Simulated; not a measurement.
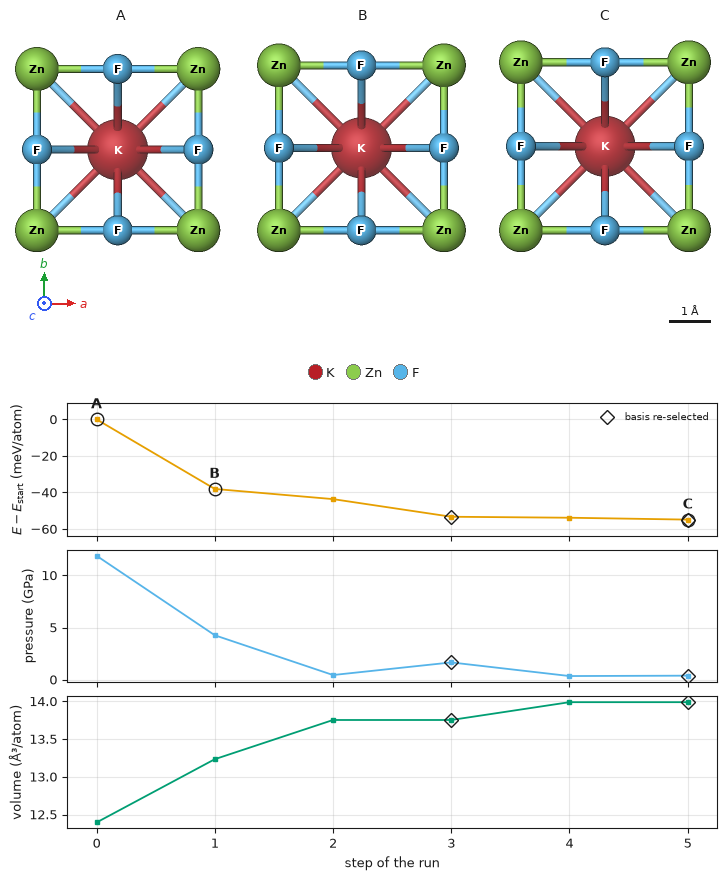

Frames of a relaxation of a crystal of KZnF₃ (a generated structure, set up in Pm-3m) (coarse preliminary run), marked on the history of the run. Style: ball-and-stick. Shown: the cell of the calculation, along the c axis.

Case: Mg → Zn on all its sites, cell and atoms relaxed.

All numbers below come from DFT PBE, scalar-relativistic, plane waves, PAW. Settings: plane-wave cutoff 420 eV; k-point mesh 6 × 6 × 6; occupations gaussian; smearing width 0.1 eV; no spin polarisation; cell and atoms relaxed; force threshold 0.05 eV/Å; at most 60 steps.

What happens along the run?

The energy falls by 54.8 meV per atom in 3 accepted moves (5 points after the start). All forces vanish by symmetry, so only the cell relaxes. Pressure: 11.88 GPa at the start and 0.38 GPa at the end. At 2 points the geometry stayed and the basis and grid were re-selected for the new cell (energy shift of 9.7 meV per atom at most each time). The atoms keep their places relative to the cell (all moves are under 0.005 Å). The volume changes by +12.9 %, with a = b = c 3.957 → 4.120 Å (+4.1 %). Some distances before and after: F–K 2.798 → 2.913 Å, F–Zn 1.979 → 2.060 Å. The space group stays Pm-3m (No. 221). Energy changes below include the shifts from bases selected anew. From step 0 to 1: volume +6.8 %, energy −38.1 meV per atom. From step 1 to 5: volume +5.7 %, energy −16.8 meV per atom.

```tsv
step	E − E(0), meV/atom	pressure, GPa	volume, Å³/atom	note
0	0.00	11.88	12.395	
1	-38.07	4.26	13.233	
2	-43.63	0.44	13.753	
3	-53.28	1.65	13.753	same geometry, new basis
4	-53.82	0.35	13.989	
5	-54.85	0.38	13.989	same geometry, new basis
```

Timing: the PBE cell relaxation behind this (5 atoms in its input) needed 6.1 s on one thread of AMD EPYC 9R45 (Zen 5), with a peak memory of 0.43 GiB. The command was `dft run input.yaml --threads 1 --pin off --max-ram 2560MiB --backend cpu --events-out ev --progress --plain --runs-dir out`. The host was shared, so the time is rough. The program was a development build.
